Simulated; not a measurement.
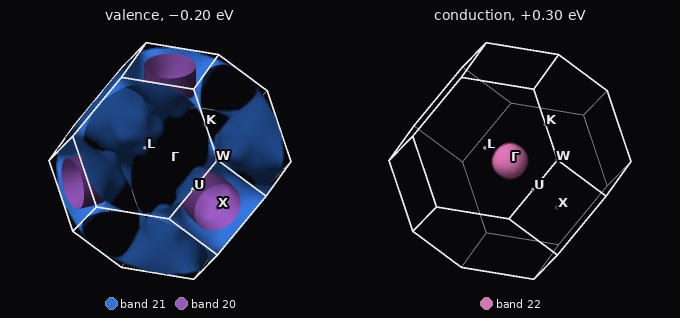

Cs$_{3}$Sb (Fm-3m): constant-energy surfaces at both band edges (energies from each edge).

Computed with DFT LDA, scalar-relativistic, plane waves, PAW; levels and slopes on a dense k mesh at the converged density. No spin polarisation. The levels come from a k mesh of 22×22×22 points. Cell and positions as given, without relaxation. The cell comes from a database of computed structures, not from a measurement.

Masses come from a second pass at points close to the extrema; at the energies drawn a band may no longer be parabolic.

Q: What kind of gap has this crystal, and what size does the calculation give?

A: The gap is indirect, 0.48 eV at this level of theory (semilocal functionals give gaps that are too small, and can reorder valleys that lie close).

Q: Give the valleys and their effective masses.

A: Valence band (extrema up to 0.20 eV from the edge): three equivalent maxima at X, two bands meeting there. Band 21 forms the valence edge; band 20 meets it there.
Conduction band (extrema up to 0.30 eV from the edge): one minimum at Γ, mass 0.13 mₑ in all directions. Band 22 forms the conduction edge.

Where one band's surface lies inside another's, the outer one hides all or part of it.

Spin-orbit coupling, left out here, can change the gap, its kind, the place of the band edges and the masses, since the compound holds Cs and Sb.

The run (self-consistency and the dense mesh) took 92 s on 1 thread of Arm Neoverse V1, on a shared host, peak memory 0.99 GiB.
